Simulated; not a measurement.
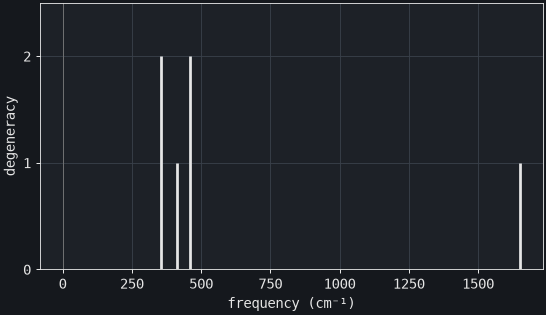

The plot gives the computed zone-centre optical phonon frequencies (the three acoustic modes are left out) for YC₂, space group I4/mmm (No. 139).

Structure:
```cif
data_structure
_symmetry_space_group_name_H-M 'P 1'
_symmetry_Int_Tables_number 1
_cell_length_a 3.9768
_cell_length_b 3.9768
_cell_length_c 3.9768
_cell_angle_alpha 126.341
_cell_angle_beta 126.341
_cell_angle_gamma 79.329
_cell_volume 39.45
loop_
_atom_site_label
_atom_site_type_symbol
_atom_site_fract_x
_atom_site_fract_y
_atom_site_fract_z
_atom_site_occupancy
Y1 Y 0.00000 0.00000 0.00000 1
C1 C 0.39395 0.39395 0.00000 1
C2 C 0.60605 0.60605 0.00000 1
```

How it was computed, with an electronic-structure code: harmonic phonon frequencies at the zone centre with atoms at rest in the given cell, without the long-range term of polar modes, the three translations left out, imaginary frequencies are negative; plane waves with PAW datasets, Γ-centred k mesh. Level: PBEsol, no spin polarisation.

- wave cutoff: 420 eV
- k mesh: 16×16×16
- occupations: Fermi–Dirac
- smearing width: 0.15 eV
- pressure: 3 GPa
- phonon method: linear response

Q: Are there unstable modes?

A: No frequency is imaginary, so the structure is stable to these displacements (zone-boundary modes weren't tested here).

Q: What is the highest frequency?

A: The highest mode lies at 1651.8 cm⁻¹.

Q: List the optical modes with their degeneracies.

A: 354.2 (×2), 411.8, 461.1 (×2), 1651.8 cm⁻¹.

Keep in mind: metal sensitive to the k mesh.

The PBEsol phonon run behind this took 2.4 min of wall time on one thread of Arm Neoverse V2, with a peak memory of 1.2 GiB. The command was `dft run input.yaml --threads 1 --pin off --max-ram 3072MiB --backend cpu --events-out ev --progress --plain --runs-dir out`. The host was shared, and the program was a development build.
